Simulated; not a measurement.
System: CoO, space group P3m1, 4 atoms in the cell. The cell is scaled at fixed shape and fractional positions. At 12.04 Å³/atom, a = 3.240 Å, c = 5.298 Å (hexagonal axes). Level of theory: r2SCAN, all-electron LAPW, collinear spin, no spin-orbit coupling, 10×10×5 k mesh, Fermi-Dirac smearing of 0.05 eV.

At −2.2 GPa the lowest conduction levels at the points plotted lie 0.77 eV (Γ) and 1.39 eV (M) above the valence top at M.

**How does each level move from −7.1 GPa to 0.7 GPa?**

Γ rises by 0.04 eV and M falls by 0.13 eV. Straight lines through the points have slopes of +5 at Γ and −16 at M (meV per GPa). The lowest is the one at Γ, over the whole range, so among these points the gap stays indirect.

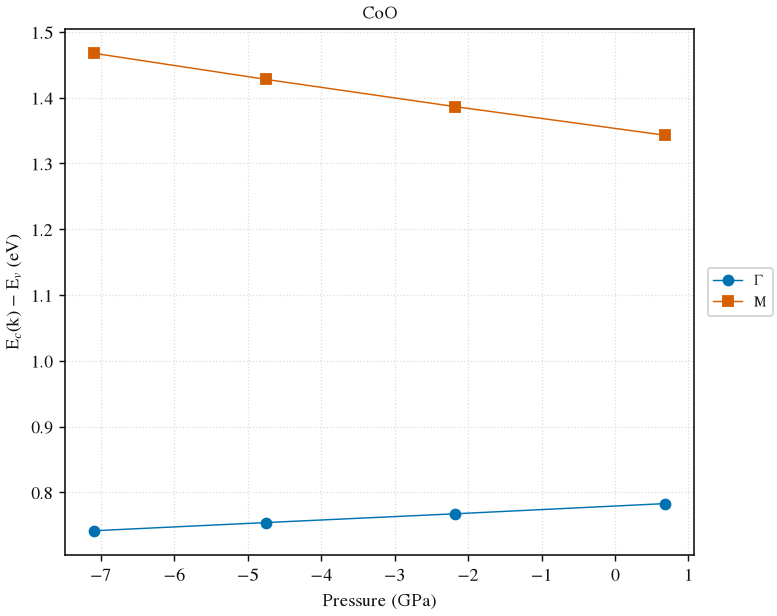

Lowest conduction level at each named k point, counted from the valence-band top at M.

| pressure | Γ (eV) | M (eV) | volume (Å³/atom) |
| --- | --- | --- | --- |
| −7.1 GPa | 0.74 | 1.47 | 12.27 |
| −4.8 GPa | 0.75 | 1.43 | 12.04 |
| −2.2 GPa | 0.77 | 1.39 | 11.81 |
| 0.7 GPa | 0.78 | 1.34 | 11.58 |

The magnetic state is the one that this start led to; another may lie lower. LDA, GGA and most meta-GGA functionals understate gaps. Most measured crystals of this composition in the Crystallography Open Database have another space group (No. 225). The mesh misses K and H, where a smaller gap can lie.

Timing: 4 timed runs behind this (r2SCAN single point; inputs of 4 atoms) needed 99 s to 1.9 min of wall time each, on 4 threads of Intel Xeon at 2.7 GHz. Launch command: `dft run input.yaml --threads 4 --pin off --max-ram 12288MiB --backend cpu --events-out ev --progress --plain --runs-dir out`. The hosts were shared, and the program was a development build.
